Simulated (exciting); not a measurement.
## LuP: 7 runs along one coordinate

System: LuP (2 atoms in the cell).
Method: Kohn-Sham DFT of a periodic cell, PBEsol, all-electron LAPW+lo, shipped species files, no spin polarisation (exciting sodium).

The 7 runs differ only in the geometry, by an even scaling of the cell at fixed fractional positions. The structure derives from a Materials Project entry.

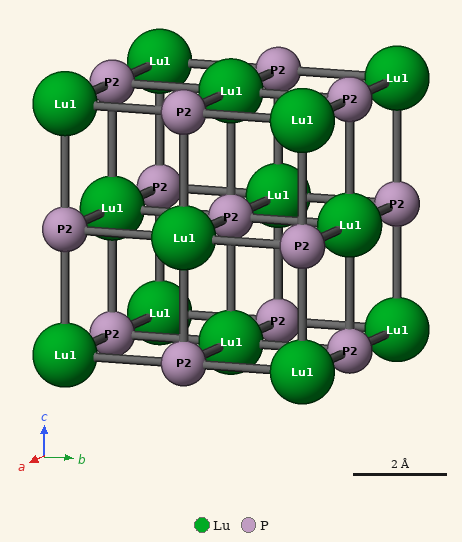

Figure 1. The structure of run 4 (ball-and-stick view of the cell 4 times as large as that of the calculation, set on its symmetry axes, seen slightly off an axis; atoms are numbered from 1 in the order of the input).

## Input of run 4
```
<input>
  <title>LuP</title>
  <structure speciespath="./" tshift="false">
    <crystal scale="1">
      <basevect>0.000000000000 5.219154238874 5.219154238874</basevect>
      <basevect>5.219154238874 0.000000000000 5.219154238874</basevect>
      <basevect>5.219154238874 5.219154238874 0.000000000000</basevect>
    </crystal>
    <species speciesfile="Lu.xml" rmt="2.3">
      <atom coord="0.000000000000 0.000000000000 0.000000000000"/>
    </species>
    <species speciesfile="P.xml" rmt="2">
      <atom coord="0.500000000000 0.500000000000 0.500000000000"/>
    </species>
  </structure>
  <groundstate do="fromscratch" ngridk="8 8 8" rgkmax="7.8" gmaxvr="14" lmaxapw="10" lmaxmat="10" lmaxvr="8" xctype="GGA_PBE_SOL" stype="Fermi Dirac" swidth="0.00183747" nempty="10" ValenceRelativity="iora*" epsengy="1e-05" epspot="1e-05" maxscl="60" tforce="true" outputlevel="normal"/>
</input>
```

Command:
```bash
OMP_NUM_THREADS=1 exciting_smp
```

Run 5 has the same physical settings and fractional positions; its lattice vectors (Å) are:
```
   0.000000    2.780148    2.780148
   2.780148    0.000000    2.780148
   2.780148    2.780148    0.000000
```

## Results, with one run withheld

| run | volume per atom (Å³) | free energy per atom, from the lowest run given (meV) |
| --- | --- | --- |
| 1 | 19.803 | 2.80 |
| 2 | 20.224 | 0.00 |
| 3 | 20.646 | 2.96 |
| 4 | 21.067 | 10.33 |
| 5 | 21.488 | ? |
| 6 | 21.910 | 37.55 |
| 7 | 22.331 | 56.83 |

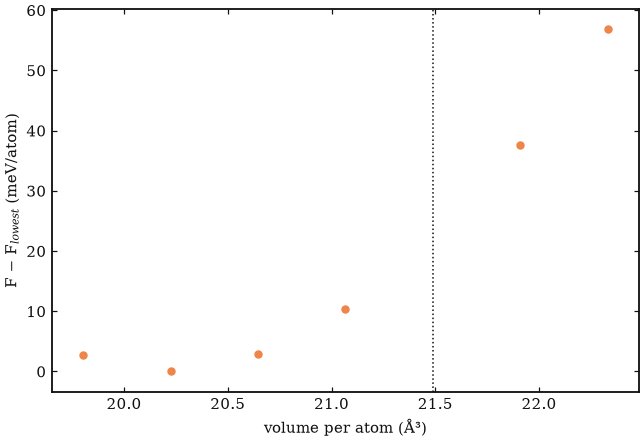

Figure 2. Free energy per atom of the runs given; the dotted line marks run 5.

Fit the runs given and predict run 5.

A cubic polynomial in V^(−2/3) (the Birch–Murnaghan form), fitted to the 6 runs given, misses them by at most 0.17 meV per atom. With x = V^(−2/3) − 0.13152 Å⁻², it reads F = 8.0866 − 4887.3 x + 7.5514e+05 x² − 4.3831e+05 x³ (meV per atom). At run 5 it gives 22.00 meV per atom, and the run itself gives 22.21. The fit has its minimum at 20.213 Å³ per atom, where V d²F/dV² gives 96.1 GPa: the bulk modulus at this level, since symmetry fixes the shape and the positions.

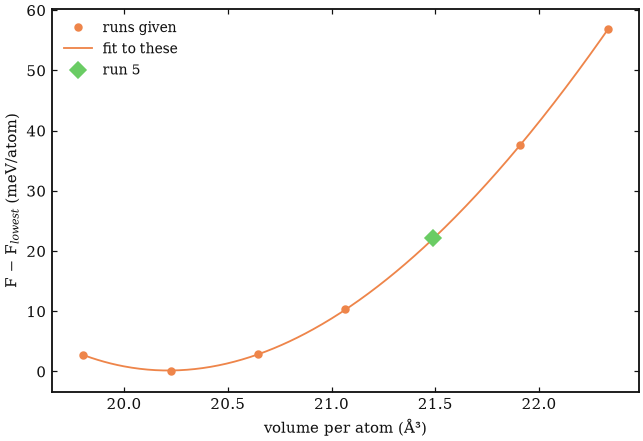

Figure 3. The fit and the withheld run.

## Some lines of the output (run 5)
```
[...]
 DOS at Fermi energy (states/Ha/cell)       :         7.72877755
 Absolute change in total energy   (target) :  0.630288E-04  ( 0.100000E-04)
 Total energy                               :    -14918.32995227
 Fermi energy                               :         0.27542213
 DOS at Fermi energy (states/Ha/cell)       :         7.72878083
 Absolute change in total energy   (target) :  0.871202E-04  ( 0.100000E-04)
 Total energy                               :    -14918.32994830
 DOS at Fermi energy (states/Ha/cell)       :         7.72877201
 Absolute change in total energy   (target) :  0.397625E-05  ( 0.100000E-04)
 Total energy                               :    -14918.32994780
 DOS at Fermi energy (states/Ha/cell)       :         7.72877312
 Absolute change in total energy   (target) :  0.491931E-06  ( 0.100000E-04)
 Total energy                               :    -14918.32994627
 DOS at Fermi energy (states/Ha/cell)       :         7.72877304
```

Wall time of the runs with 2 atoms in the input: PBEsol equation of state (6 runs), 53 to 66 s each; PBEsol single point, 64 s. They ran on one thread of Arm Neoverse V2. Each time covers all that its run computed. The hosts were shared with other jobs.
